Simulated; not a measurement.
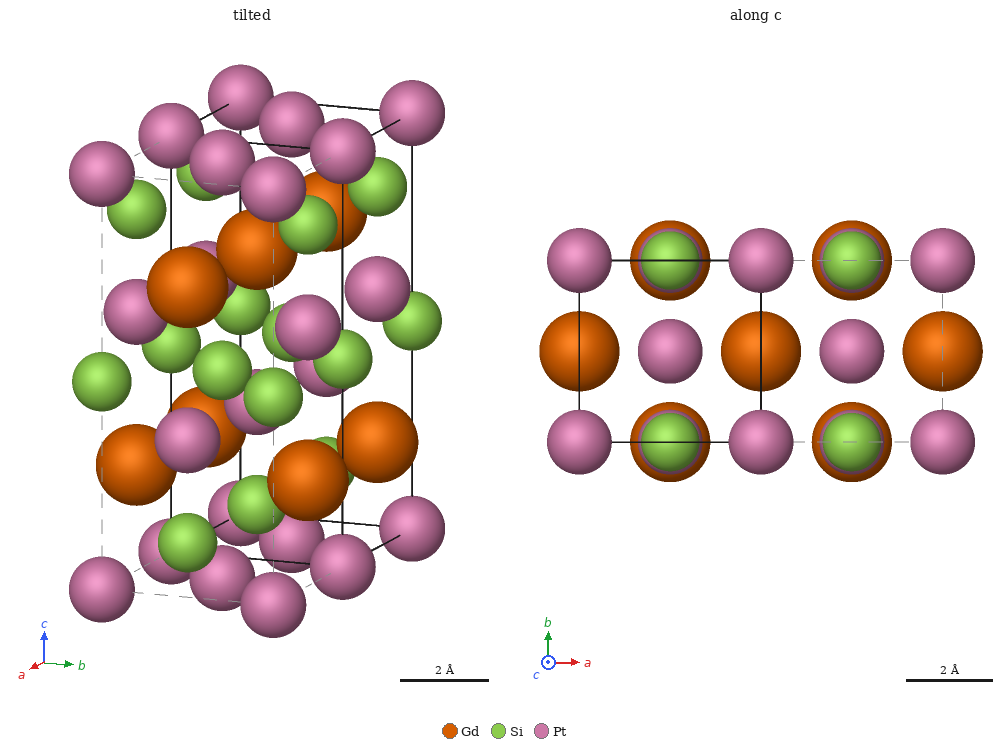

A spheres-only rendering, viewed slightly off an axis and along the c axis. One conventional unit cell is drawn solid; the view covers 2×1×1 cells.

GdSi2Pt2, space group P4/nmm (No. 129), a = 4.25 Å, b = 4.25 Å, c = 9.79 Å, α = 90.00°, β = 90.00°, γ = 90.00°.

Setup: DFT PBE+U, scalar-relativistic, plane waves, PAW; a cutoff energy of 420 eV, a 6×6×2 grid in reciprocal space, Gaussian smearing of 0.05 eV, U_eff = 6.00 eV on Gd f, collinear spins. The state is ferromagnetic, in a cell of 10 atoms.

> What does the calculation say: metal or gapped?

No gap: in this calculation bands cross the Fermi level.

> What pressure does the calculation give for this cell?

The computed pressure is 0.0 GPa, close to zero.

Its origin is a structure as deposited in the Crystallography Open Database. Earlier steps of the study may have refined or changed the cell and positions. It was run through an electronic-structure code as a DFT input.

Cost: the run behind this (10 atoms in its input, 3 SCF iterations) took 68 s of wall time on 4 threads of AMD EPYC 7R43 (Zen 3), with a peak memory of 2.7 GiB. The host was shared, so the time is rough. The program was a development build.
